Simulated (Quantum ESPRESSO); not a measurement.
**Band-structure run of MgS (part 1 of 2)**

The run: band-structure run of MgS (F-43m, 2 atoms in the cell). Method and program: Kohn-Sham DFT of a periodic cell, LDA, GBRV 1.5 LDA, no spin polarisation (Quantum ESPRESSO 7.5).

The structure derives from a Materials Project entry.

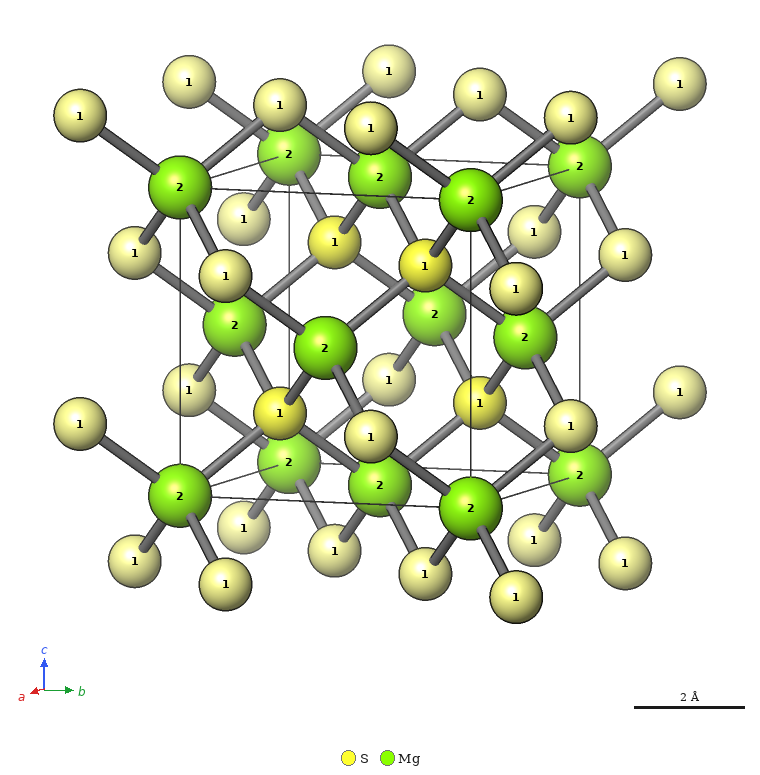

*The input geometry (ball-and-stick view of the cell 4 times as large as that of the calculation, set on its symmetry axes, seen slightly off an axis; neighbours outside the cell are drawn fainter; atoms are numbered from 1 in the order of the input).*

## Key numbers

- outcome: converged
- space group (tolerance 0.01 Å): F-43m (216)
- electrons treated: 16
- free energy: −2032.1773 eV
- Fermi energy of the self-consistent step: 4.584 eV
- gap on the k-point mesh: 3.17 eV
- gap on the band path: 3.17 eV
- pressure: −2.24 GPa
- largest force (length of the vector): under 0.001 eV/Å
- hardware: 2 threads of Intel Xeon @ 2.50GHz (Skylake/Cascade Lake), 32 GiB of memory available, shared host
- wall time: 40 s (CPU time 79 s)
- peak memory: 0.26 GiB

Further notes kept with the run: eigenvalues not converged.

## Input file
```
&CONTROL
  calculation = 'scf'
  prefix = 'pwscf'
  outdir = './tmp'
  pseudo_dir = './pseudo'
  tprnfor = .true.
  tstress = .true.
  disk_io = 'low'
/
&SYSTEM
  ibrav = 0
  nat = 2
  ntyp = 2
  ecutwfc = 45
  ecutrho = 360
  nbnd = 14
  occupations = 'smearing'
  smearing = 'fd'
  degauss = 0.00367493
/
&ELECTRONS
  conv_thr = 4d-10
  electron_maxstep = 120
  mixing_beta = 0.5
/
ATOMIC_SPECIES
S     32.0600 s_lda_v1.4.uspp.F.UPF
Mg    24.3050 mg_lda_v1.4.uspp.F.UPF
CELL_PARAMETERS angstrom
   0.0000000000    2.8331200468    2.8331200468
   2.8331200468    0.0000000000    2.8331200468
   2.8331200468    2.8331200468    0.0000000000
ATOMIC_POSITIONS crystal
S      0.2500000000    0.2500000000    0.2500000000
Mg     0.0000000000    0.0000000000    0.0000000000
K_POINTS automatic
8 8 8 0 0 0
```

## File bands.in
```
&CONTROL
  calculation = 'bands'
  prefix = 'pwscf'
  outdir = './tmp'
  pseudo_dir = './pseudo'
  disk_io = 'low'
  verbosity = 'high'
/
&SYSTEM
  ibrav = 0
  nat = 2
  ntyp = 2
  ecutwfc = 45
  ecutrho = 360
  nbnd = 14
  occupations = 'smearing'
  smearing = 'fd'
  degauss = 0.00367493
/
&ELECTRONS
  conv_thr = 1d-08
  electron_maxstep = 120
  mixing_beta = 0.5
  diago_full_acc = .true.
  startingwfc = 'random'
/
ATOMIC_SPECIES
S     32.0600 s_lda_v1.4.uspp.F.UPF
Mg    24.3050 mg_lda_v1.4.uspp.F.UPF
CELL_PARAMETERS angstrom
   0.0000000000    2.8331200468    2.8331200468
   2.8331200468    0.0000000000    2.8331200468
   2.8331200468    2.8331200468    0.0000000000
ATOMIC_POSITIONS crystal
S      0.2500000000    0.2500000000    0.2500000000
Mg     0.0000000000    0.0000000000    0.0000000000
K_POINTS crystal
60
 0.0000000000  0.0000000000  0.0000000000 1
 0.0625000000  0.0000000000  0.0625000000 1
 0.1250000000  0.0000000000  0.1250000000 1
 0.1875000000  0.0000000000  0.1875000000 1
 0.2500000000  0.0000000000  0.2500000000 1
 0.3125000000  0.0000000000  0.3125000000 1
 0.3750000000  0.0000000000  0.3750000000 1
 0.4375000000  0.0000000000  0.4375000000 1
 0.5000000000  0.0000000000  0.5000000000 1
 0.5000000000  0.0625000000  0.5625000000 1
 0.5000000000  0.1250000000  0.6250000000 1
 0.5000000000  0.1875000000  0.6875000000 1
 0.5000000000  0.2500000000  0.7500000000 1
 0.4375000000  0.3125000000  0.7500000000 1
 0.3750000000  0.3750000000  0.7500000000 1
 0.3375000000  0.3375000000  0.6750000000 1
 0.3000000000  0.3000000000  0.6000000000 1
 0.2625000000  0.2625000000  0.5250000000 1
 0.2250000000  0.2250000000  0.4500000000 1
 0.1875000000  0.1875000000  0.3750000000 1
 0.1500000000  0.1500000000  0.3000000000 1
 0.1125000000  0.1125000000  0.2250000000 1
 0.0750000000  0.0750000000  0.1500000000 1
 0.0375000000  0.0375000000  0.0750000000 1
 0.0000000000  0.0000000000  0.0000000000 1
 0.0625000000  0.0625000000  0.0625000000 1
 0.1250000000  0.1250000000  0.1250000000 1
 0.1875000000  0.1875000000  0.1875000000 1
 0.2500000000  0.2500000000  0.2500000000 1
 0.3125000000  0.3125000000  0.3125000000 1
 0.3750000000  0.3750000000  0.3750000000 1
 0.4375000000  0.4375000000  0.4375000000 1
 0.5000000000  0.5000000000  0.5000000000 1
 0.5250000000  0.4500000000  0.5250000000 1
 0.5500000000  0.4000000000  0.5500000000 1
 0.5750000000  0.3500000000  0.5750000000 1
 0.6000000000  0.3000000000  0.6000000000 1
 0.6250000000  0.2500000000  0.6250000000 1
 0.5833333333  0.2500000000  0.6666666667 1
 0.5416666667  0.2500000000  0.7083333333 1
 0.5000000000  0.2500000000  0.7500000000 1
 0.5000000000  0.2857142857  0.7142857143 1
 0.5000000000  0.3214285714  0.6785714286 1
 0.5000000000  0.3571428571  0.6428571429 1
 0.5000000000  0.3928571429  0.6071428571 1
 0.5000000000  0.4285714286  0.5714285714 1
 0.5000000000  0.4642857143  0.5357142857 1
 0.5000000000  0.5000000000  0.5000000000 1
 0.4821428571  0.4821428571  0.5357142857 1
 0.4642857143  0.4642857143  0.5714285714 1
 0.4464285714  0.4464285714  0.6071428571 1
 0.4285714286  0.4285714286  0.6428571429 1
 0.4107142857  0.4107142857  0.6785714286 1
 0.3928571429  0.3928571429  0.7142857143 1
 0.3750000000  0.3750000000  0.7500000000 1
 0.6250000000  0.2500000000  0.6250000000 1
 0.5937500000  0.1875000000  0.5937500000 1
 0.5625000000  0.1250000000  0.5625000000 1
 0.5312500000  0.0625000000  0.5312500000 1
 0.5000000000  0.0000000000  0.5000000000 1
```

Command:
```bash
OMP_NUM_THREADS=1 mpirun -n 2 pw.x -nk 2 -in pw.in > pw.out
OMP_NUM_THREADS=1 mpirun -n 2 pw.x -nk 2 -in bands.in > bands.out
```

## What the program printed
```
This program is part of the open-source Quantum ESPRESSO suite
     for quantum simulation of materials; please cite
         "P. Giannozzi et al., J. Phys.:Condens. Matter 21 395502 (2009);
         "P. Giannozzi et al., J. Phys.:Condens. Matter 29 465901 (2017);
         "P. Giannozzi et al., J. Chem. Phys. 152 154105 (2020);
          URL
     in publications or presentations arising from this work. More details at

     Message from routine setup:
     using ibrav=0 with symmetry is DISCOURAGED, use correct ibrav instead

     K-points division:     npool     =       2
     Subspace diagonalization in iterative solution of the eigenvalue problem:
     a serial algorithm will be used

     G-vector sticks info
     --------------------
     sticks:   dense  smooth     PW     G-vecs:    dense   smooth      PW
     Sum        1417     703    211                35557    12387    2109

     Using Slab Decomposition

     bravais-lattice index     =            0
     lattice parameter (alat)  =       7.5714  a.u.
     unit-cell volume          =     306.9174 (a.u.)^3
     number of atoms/cell      =            2
     number of atomic types    =            2
     number of electrons       =        16.00
     number of Kohn-Sham states=           14
     kinetic-energy cutoff     =      45.0000  Ry
     charge density cutoff     =     360.0000  Ry
     scf convergence threshold =      4.0E-10
     mixing beta               =       0.5000
     number of iterations used =            8  plain     mixing
     Exchange-correlation=  SLA  PZ   NOGX NOGC
                           (   1   1   0   0   0   0   0)

     celldm(1)=   7.571446  celldm(2)=   0.000000  celldm(3)=   0.000000
     celldm(4)=   0.000000  celldm(5)=   0.000000  celldm(6)=   0.000000

     crystal axes: (cart. coord. in units of alat)
               a(1) = (   0.000000   0.707107   0.707107 )
               a(2) = (   0.707107   0.000000   0.707107 )
               a(3) = (   0.707107   0.707107   0.000000 )

     reciprocal axes: (cart. coord. in units 2 pi/alat)
               b(1) = ( -0.707107  0.707107  0.707107 )
               b(2) = (  0.707107 -0.707107  0.707107 )
               b(3) = (  0.707107  0.707107 -0.707107 )

     PseudoPot. # 1 for S  read from file:
     s_lda_v1.4.uspp.F.UPF
     Pseudo is Ultrasoft + core correction, Zval =  6.0
     Generated by new atomic code, or converted to UPF format
     Using radial grid of  907 points,  6 beta functions with:
                l(1) =   0
                l(2) =   0
                l(3) =   1
                l(4) =   1
                l(5) =   2
                l(6) =   2
     Q(r) pseudized with  8 coefficients,  rinner =    1.300   1.300   1.300
                                                       1.300   1.300

     PseudoPot. # 2 for Mg read from file:
     mg_lda_v1.4.uspp.F.UPF
     Pseudo is Ultrasoft, Zval = 10.0
     Generated by new atomic code, or converted to UPF format
     Using radial grid of  821 points,  7 beta functions with:
                l(1) =   0
                l(2) =   0
                l(3) =   0
                l(4) =   1
                l(5) =   1
                l(6) =   2
                l(7) =   2
     Q(r) pseudized with  8 coefficients,  rinner =    1.200   1.200   1.200
                                                       1.200   1.200

     atomic species   valence    mass     pseudopotential
     S                 6.00    32.06000     S ( 1.00)
     Mg               10.00    24.30500     Mg( 1.00)

     24 Sym. Ops. (no inversion) found

   Cartesian axes

     site n.     atom                  positions (alat units)
         1        S      tau(   1) = (   0.3535534   0.3535534   0.3535534  )
         2        Mg     tau(   2) = (   0.0000000   0.0000000   0.0000000  )

     number of k points=    29  Fermi-Dirac smearing, width (Ry)=  0.0037
                       cart. coord. in units 2pi/alat
        k(    1) = (   0.0000000   0.0000000   0.0000000), wk =   0.0039062
        k(    2) = (   0.0883883   0.0883883  -0.0883883), wk =   0.0312500
        k(    3) = (   0.1767767   0.1767767  -0.1767767), wk =   0.0312500
        k(    4) = (   0.2651650   0.2651650  -0.2651650), wk =   0.0312500
        k(    5) = (  -0.3535534  -0.3535534   0.3535534), wk =   0.0156250
        k(    6) = (   0.1767767   0.0000000   0.0000000), wk =   0.0234375
        k(    7) = (   0.2651650   0.0883883  -0.0883883), wk =   0.0937500
        k(    8) = (   0.3535534   0.1767767  -0.1767767), wk =   0.0937500
        k(    9) = (  -0.2651650  -0.4419417   0.4419417), wk =   0.0937500
        k(   10) = (  -0.1767767  -0.3535534   0.3535534), wk =   0.0937500
        k(   11) = (  -0.0883883  -0.2651650   0.2651650), wk =   0.0937500
        k(   12) = (   0.0000000  -0.1767767   0.1767767), wk =   0.0468750
        k(   13) = (   0.3535534   0.0000000   0.0000000), wk =   0.0234375
        k(   14) = (   0.4419417   0.0883883  -0.0883883), wk =   0.0937500
        k(   15) = (  -0.1767767  -0.5303301   0.5303301), wk =   0.0937500
        k(   16) = (  -0.0883883  -0.4419417   0.4419417), wk =   0.0937500
        k(   17) = (   0.0000000  -0.3535534   0.3535534), wk =   0.0468750
        k(   18) = (   0.5303301  -0.0000000   0.0000000), wk =   0.0234375
        k(   19) = (  -0.0883883  -0.6187184   0.6187184), wk =   0.0937500
        k(   20) = (   0.0000000  -0.5303301   0.5303301), wk =   0.0468750
        k(   21) = (  -0.7071068   0.0000000   0.0000000), wk =   0.0117188
        k(   22) = (   0.3535534   0.1767767   0.0000000), wk =   0.0937500
        k(   23) = (  -0.2651650  -0.4419417   0.6187184), wk =   0.1875000
        k(   24) = (  -0.1767767  -0.3535534   0.5303301), wk =   0.0937500
        k(   25) = (  -0.1767767  -0.5303301   0.7071068), wk =   0.0937500
        k(   26) = (  -0.0883883  -0.4419417   0.6187184), wk =   0.1875000
        k(   27) = (   0.0000000  -0.3535534   0.5303301), wk =   0.0937500
        k(   28) = (  -0.7071068   0.1767767  -0.0000000), wk =   0.0468750
        k(   29) = (  -0.7071068   0.3535534   0.0000000), wk =   0.0234375

     Dense  grid:    35557 G-vectors     FFT dimensions: (  45,  45,  45)

     Smooth grid:    12387 G-vectors     FFT dimensions: (  36,  36,  36)

     Initial potential from superposition of free atoms

     starting charge      15.6998, renormalised to      16.0000
     Starting wfcs are    9 randomized atomic wfcs +    5 random wfcs

     Self-consistent Calculation

     iteration #  1     ecut=    45.00 Ry     beta= 0.50
     Davidson diagonalization with overlap
     ethr =  1.00E-02,  avg # of iterations =  8.4
```
